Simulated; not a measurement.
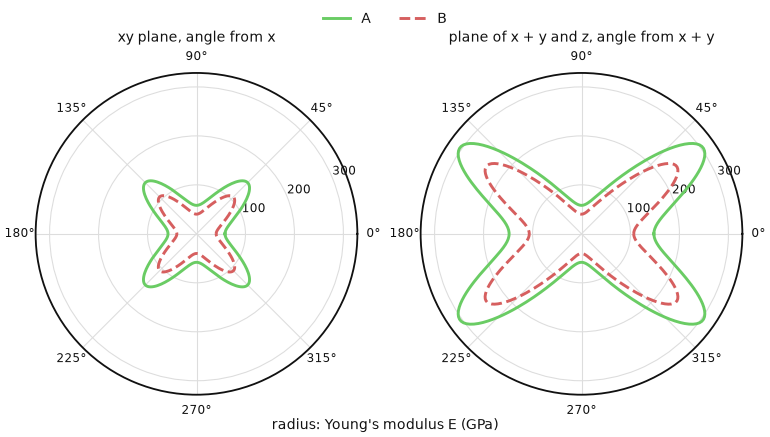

The figure compares two calculations of the directional Young's modulus. The first is for ScAl, space group Pm-3m (No. 221).

Cell as given: a = 3.286 Å, b = 3.286 Å, c = 3.286 Å, α = 90.00°, β = 90.00°, γ = 90.00°; 2 atoms.

Calculation: elastic stress-strain coefficients at zero temperature from small strains of the given cell, Voigt order xx yy zz yz xz xy, Cartesian axes of the cell vectors; plane waves with PAW datasets, Γ-centred k mesh. Level: PBEsol, no spin polarisation.

wave cutoff 420 eV; k mesh 12×12×12; occupations Fermi–Dirac; smearing width 0.15 eV; ions relaxed; strain amplitude 0.005.

In the second, the cell is compressed by 8.2 % in volume, to 16.29 Å³/atom. The second calculation uses k mesh 14×14×14.

### Which of A and B is the second calculation, and what did the change do?

A. The bulk modulus rises from 99.7 to 135.5 GPa (+36 %), the shear modulus rises from 49.9 to 65.4 GPa (+31 %), the least Young's modulus over all directions rises from 40.1 to 58.1 GPa (+45 %) and the largest rises from 238.2 to 304.2 GPa (+28 %). The shift of the bulk modulus amounts to a pressure derivative K′ = −d ln K/d ln V of 3.58.

For both, limits of the calculation: metal sensitive to the k mesh.

Of two timed runs behind this (PBEsol elastic-constant; inputs of 2 atoms), the shorter needed 52 s of wall time and the longer 68 s, on one thread of Arm Neoverse V1. Launch command: `dft run input.yaml --threads 1 --pin off --max-ram 3072MiB --backend cpu --events-out ev --progress --plain --runs-dir out`. The hosts were shared, and the program was a development build.
